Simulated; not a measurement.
WS$_{2}$ (6 atoms in the cell), run with an electronic-structure code.

```
crystal:
  lattice:
    - [3.1459719265, 0.0, 0.0]
    - [-1.5729859633, 2.7244916079, 0.0]
    - [0.0, 0.0, 12.7091581476]
  atoms:
    - { symbol: W, position: [0.6666666667, 0.3333333333, 0.25] }
    - { symbol: W, position: [0.3333333333, 0.6666666667, 0.75] }
    - { symbol: S, position: [0.6666666667, 0.3333333333, 0.6266567455] }
    - { symbol: S, position: [0.3333333333, 0.6666666667, 0.3733432545] }
    - { symbol: S, position: [0.6666666667, 0.3333333333, 0.8733432545] }
    - { symbol: S, position: [0.3333333333, 0.6666666667, 0.1266567455] }
basis:
  ecutwfc: 420
kpoints:
  mp_grid: { grid: [12, 12, 2] }
hamiltonian:
  xc: pbesol
  hubbard: { sites: [{ species: W, l: d, u_eff: 20.0 }] }
scf:
  occupations: { method: gaussian, width: 0.02 }
  max_iter: 60
output:
  forces: true
  eigenvalues: true
  stress: true
```

Launched with:
```bash
dft run input.yaml --threads 1 --pin off --max-ram 2560MiB --backend cpu --events-out ev --progress --plain --runs-dir out
```

**How does the iteration go?**

The run converged; it took 27 iterations. The residual falls unevenly and jumps up by a factor of two or more 5 times on the way down. The input holds a fault (an enormous or negative U). The SCF closed all the same, which doesn't make the results meaningful for the real system.

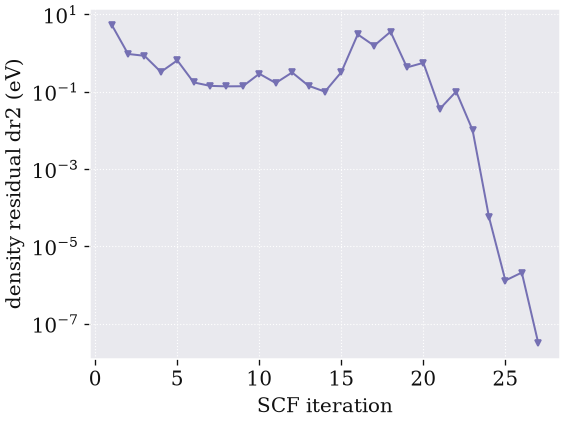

SCF iterations of a calculation: density residual dr2.

Run time: a run of the calculation behind this (6 atoms in its input) took 16 s of wall time on one thread of Intel Xeon Platinum 8488C (Sapphire Rapids), with a peak memory of 0.56 GiB. The host was shared, and the program was a development build.
